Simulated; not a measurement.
**Y2CN2O2: densities and their changes**

Space group P-3m1; not relaxed (largest force 0.5 eV/Å); the calculation finds a residual pressure of about 3 GPa at this fixed cell. The cell comes from a database of computed structures, not from a measurement.

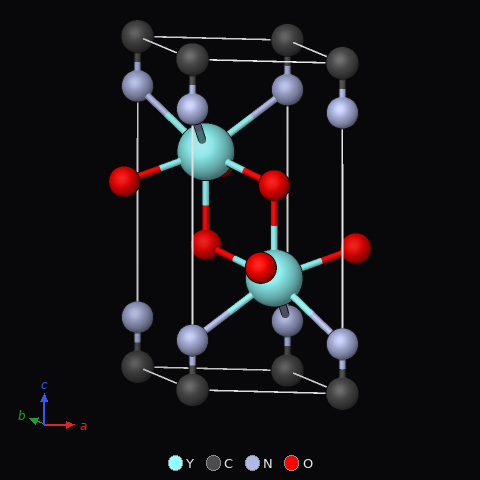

The conventional cell.

The calculation's input:

```
crystal:
  lattice:
    - [3.6989890966, 0.0, 0.0]
    - [-1.8494945483, 3.203418526, 0.0]
    - [0.0, 0.0, 8.16885521]
  atoms:
    - { symbol: "Y", position: [0.33333333, 0.66666667, 0.67751968] }
    - { symbol: "Y", position: [0.66666667, 0.33333333, 0.32248032] }
    - { symbol: C, position: [0.0, 0.0, 0.0] }
    - { symbol: "N", position: [0.0, 0.0, 0.15014994] }
    - { symbol: "N", position: [0.0, 0.0, 0.84985006] }
    - { symbol: O, position: [0.33333333, 0.66666667, 0.39665933] }
    - { symbol: O, position: [0.66666667, 0.33333333, 0.60334067] }
basis:
  ecutwfc: 500
  fft_grid_basis: typed
kpoints:
  mp_grid: { grid: [9, 9, 4] }
hamiltonian:
  xc: pbe
scf:
  occupations: { method: gaussian, width: 0.05 }
output:
  forces: true
  stress: true
  eigenvalues: true
  bader: true
  write_density: true
  volumetric_format: npy
  elf: true
```

Run with:

```sh
dft run input.yaml --threads 2 --pin off --max-ram 4096MiB --backend cpu --events-out ev --progress --plain --runs-dir out
```

The picture shows the conventional cell (a = 3.70 Å, b = 3.70 Å, c = 8.17 Å, α = 90.00°, β = 90.00°, γ = 120.00°).

Level of theory: DFT PBE, scalar-relativistic, plane waves, PAW.

Core electrons are frozen (PAW), so the maps are meaningful between the atoms, not at the nuclei.

## 1. Bonding charge

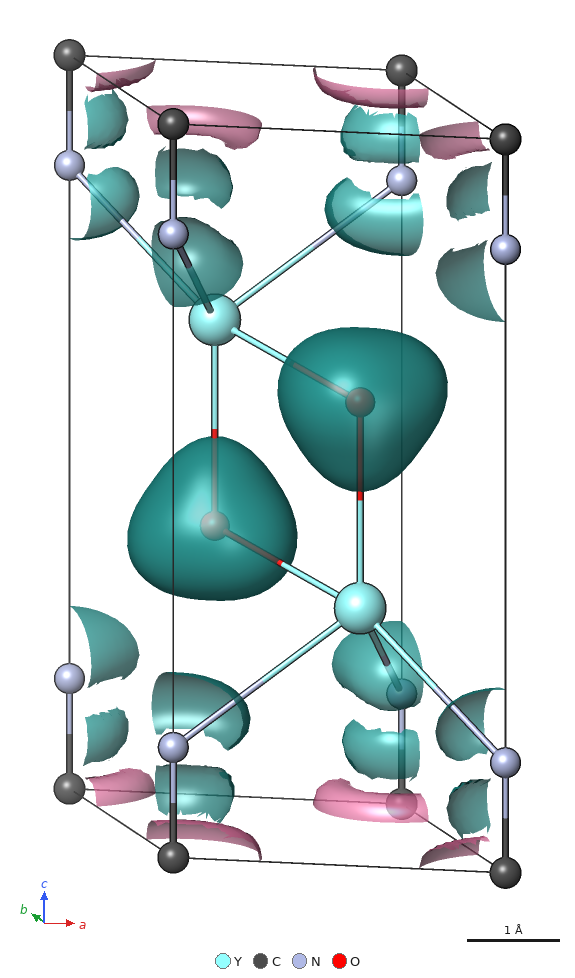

Bonding charge density, ρ(crystal) − Σ ρ(neutral atoms): teal surfaces at +0.08 and pink ones at −0.08 e/Å³, in the conventional cell seen slightly off an axis (the regions close to the nuclei are left out). Cores are masked to 1.0 Å (Y), 0.6 Å (C), 0.6 Å (N) and 0.6 Å (O).

What does the deformation density say about the bonding?

Answer. C–N (1.23 Å): Δρ is +0.76 e/Å³ at the midpoint (inside or at the edge of a masked core, so read it with care). O–Y (2.22 Å): Δρ is +0.04 e/Å³ at the midpoint (close to a masked core, so read it with care). N–Y (2.56 Å): Δρ is +0.010 e/Å³ at the midpoint, so little or no bond charge builds up halfway. Over the whole cell, outside the masked cores, the largest gain lies in the shortest C–N contact, between the masked cores, and the largest loss lies at the edge of the masked core of C. The rearranged charge, half the integral of |Δρ|, is about 0.30 e an atom. Bader charges: Y +2.15, C +1.61, N −1.58 and O −1.38 e.

## 2. States by energy

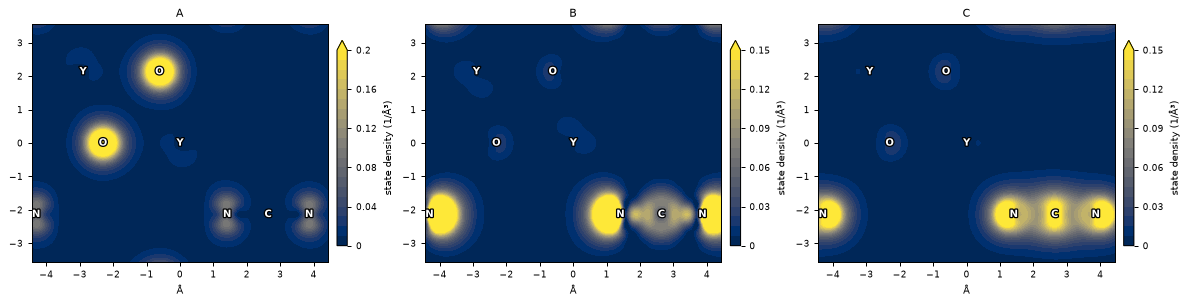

Y2CN2O2: densities of the states in three energy windows, on the (110) plane of the conventional cell.

Match the panels to the energy ranges (zero at the valence-band maximum): −5.76 to −5.36 eV, −5.1 to −3.9 eV and −3.5 to 0.0 eV.

Answer. Panel A: −3.5 to 0.0 eV, the whole upper valence band, mainly O 2p (60 %), N 2p (25 %) and Y 4d (10 %).
Panel B: −5.76 to −5.36 eV, a separate group of bands, mainly N 2p (50 %), N 2s (25 %) and Y 4d (10 %).
Panel C: −5.1 to −3.9 eV, a separate group of bands, mainly N 2p (50 %) and C 2p (30 %).
The characters are Löwdin shares on a minimal set of atomic orbitals.

## 3. Taking out a sublattice

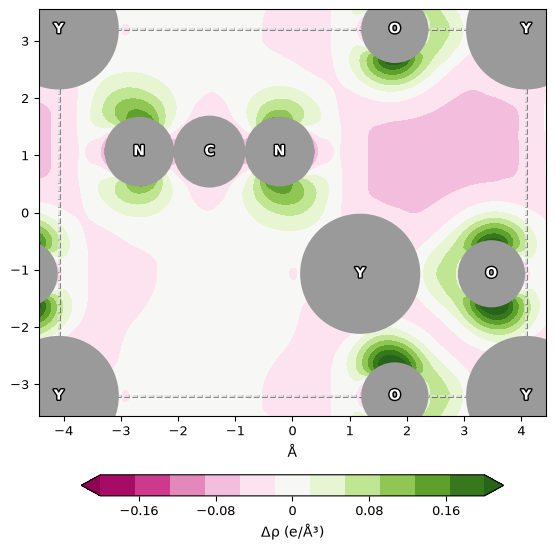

Density of the crystal less the densities of its Y sublattice and of the rest (C, N and O), each computed alone with the atoms in place (the rest with spin, the Y sublattice without): a map on the (110) plane of the conventional cell, with grey discs over the atomic cores. Cores are masked to 1.0 Å (Y), 0.6 Å (C), 0.6 Å (N) and 0.6 Å (O).

How does charge move when the Y sublattice is put in?

Answer. Over the whole cell, outside the masked cores, the largest gain lies at the edge of the masked core of O, and the largest loss lies in the shortest C–N contact, between the masked cores.
- About 0.8 e is rearranged for each Y atom.
- By Bader's partition Y carries +2.15 e, so it gives electrons to the rest.

What is E(crystal) − E(Y sublattice) − E(rest) for each Y atom?

Answer. E(crystal) − E(Y sublattice) − E(rest) is −13.1 eV for each Y atom (negative: bound). The references are the frozen sublattices, not the elements, so this isn't a formation energy. A moment in a sublattice run without spin would make it less negative.

## 4. Moving an atom

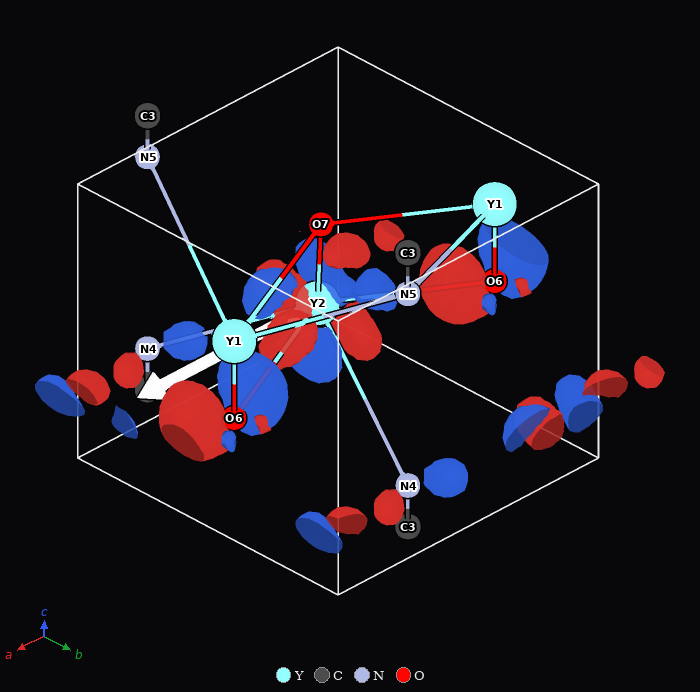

Y2 was moved by 0.05 Å along [1 0 0] in the axes of the cell drawn (arrow, not to scale). Change of the density less the rigid motion of the neutral atom's own density: blue surfaces at +0.005 and red ones at −0.005 e/Å³, in the cell of the calculation (origin moved) seen along [111].

Not relaxed before the move (largest force component 0.5 eV/Å).

Describe the electronic response.

Answer. About 0.03 e is rearranged in the cell. Outside the cores the largest gain lies at the edge of the masked core of O, and the largest loss lies there too, on other sides.

What restoring force does the calculation give for this move?

Answer. The force on it changes by 0.45 eV/Å along the move, against it: a stiffness of about 9 eV/Å² for this sublattice shift.

Timing: 5 timed runs behind this (inputs of 2 to 7 atoms) took 4.4 to 60 s of wall time each (median 29 s), on 2 threads of Arm Neoverse V1. The hosts were shared, so the times are rough. The program was a development build.
